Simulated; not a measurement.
A periodic structure is given below.

```xyz
6
Lattice="3.2204 0.0000 0.0000 0.0000 3.2204 0.0000 0.0000 0.0000 11.1832" Properties=species:S:1:pos:R:3 pbc="T T T"
Zr    0.0000    0.0000    3.8023
Zr    1.6102    1.6102    1.7893
Cu    0.0000    0.0000    0.0000
Zr    1.6102    1.6102    9.3939
Zr    0.0000    0.0000    7.3809
Cu    1.6102    1.6102    5.5916
```

What does this file describe?

Answer. Formula: Zr2Cu. It takes space group I4/mmm (No. 139) on a body-centred tetragonal lattice. The cell comprises 2 formula units: 4 Zr, 2 Cu.

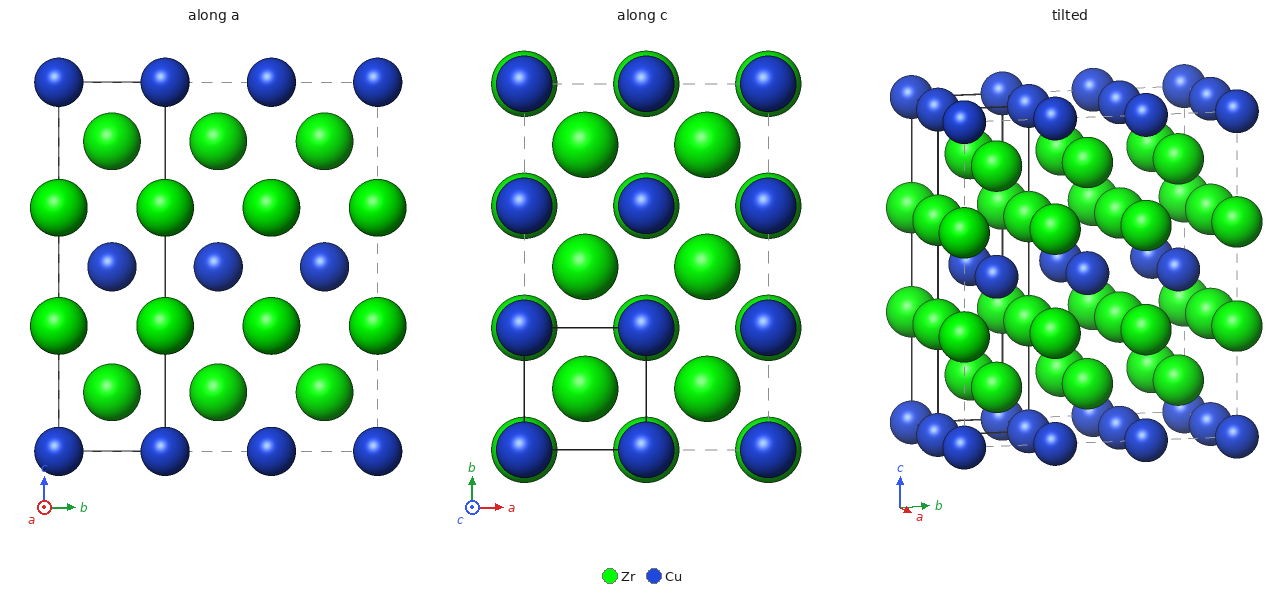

View along the a axis, along the c axis and slightly off an axis, drawn as a spheres-only model. The structure is repeated 2×3×1 times; solid lines mark one conventional unit cell. Colours: zirconium green, copper blue.

The initial geometry was a structure as deposited in the Crystallography Open Database. Earlier steps of the study, as a rule a relaxation of our own, may have changed the cell and positions, so they can lie some per cent off the listed ones. A calculation with the program used it as input.

At this level of theory the run's own cell isn't at rest (stretched, at -6 GPa and force components up to 1.0 eV/Å), so its distances can differ from those at equilibrium, the more so the softer the solid.

Timing: the run behind this (3 atoms in its input) needed 55 s on one thread of Arm Neoverse V1, with a peak memory of 0.57 GiB. Launch command: `dft run input.yaml --threads 1 --pin off --max-ram 4096MiB --backend cpu --events-out ev --progress --plain --runs-dir out`. The host was shared, so the time is rough. The program was a development build.
